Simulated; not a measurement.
Read the following structure.

```yaml
crystal:
  lattice:
    - [4.13000, 0.00000, 0.00000]
    - [0.00000, 4.13000, 0.00000]
    - [0.00000, 0.00000, 4.13000]
  atoms:
    - { symbol: W, position: [0.00000, 0.00000, 0.00000] }
    - { symbol: N, position: [0.00000, 0.00000, 0.50000] }
    - { symbol: W, position: [0.00000, 0.50000, 0.50000] }
    - { symbol: N, position: [0.00000, 0.50000, 0.00000] }
    - { symbol: W, position: [0.50000, 0.00000, 0.50000] }
    - { symbol: N, position: [0.50000, 0.00000, 0.00000] }
    - { symbol: W, position: [0.50000, 0.50000, 0.00000] }
    - { symbol: N, position: [0.50000, 0.50000, 0.50000] }
```

Q: Before looking at a picture, describe the arrangement of atoms.

A: The material is WN. The symmetry is that of Fm-3m (No. 225), on a face-centred cubic lattice. Structure type: rock salt (NaCl type). With Z = 4, the cell contains 4 W, 4 N. The neighbours of W are twelve W and six N (2.92 Å to W, 2.06 Å to N). Each N atom is coordinated by six W in an octahedral arrangement at 2.06 Å. The bonds build a three-dimensional framework.

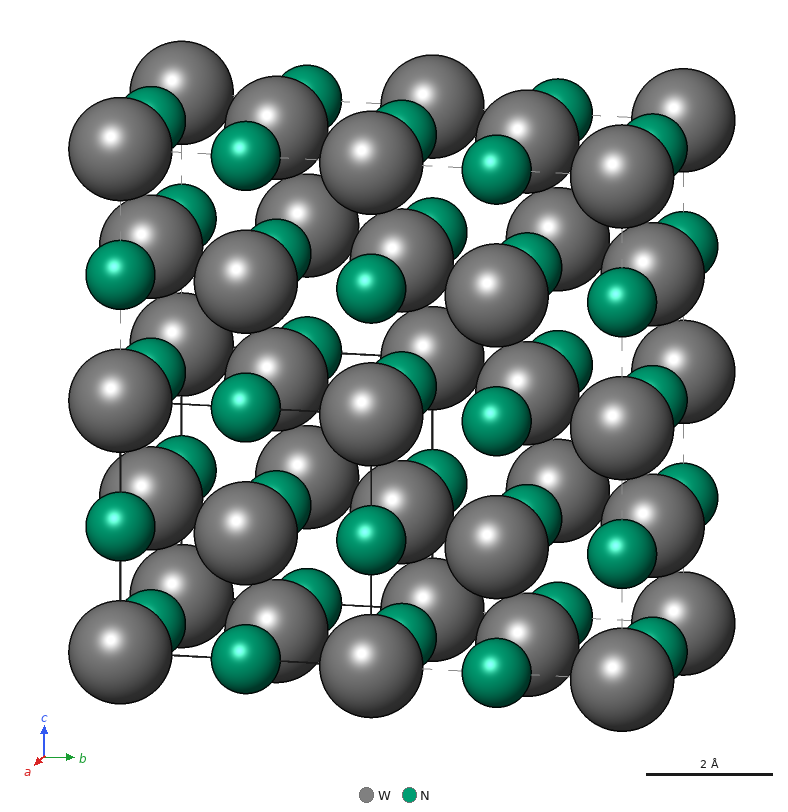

The crystal in a spheres-only representation, seen slightly off an axis. The drawing covers 1×2×2 cells, and the solid lines enclose one conventional unit cell.

The structure comes from a structure as deposited in the Crystallography Open Database. Earlier steps of the study may have refined or changed the cell and positions. The program was used for an electronic-structure calculation on it.

At this level of theory the cell isn't at rest (compressed, at 79 GPa), so its distances can differ from those at equilibrium, the more so the softer the solid.

Time and hardware: the PBE single point behind this (16 atoms in its input) took 4.2 s on 4 threads (processor not recorded). Launch command: `dft run input.yaml --threads 4 --pin off --max-ram 5120MiB --backend cpu --events-out ev --progress --plain --runs-dir out`. The program was a development build.
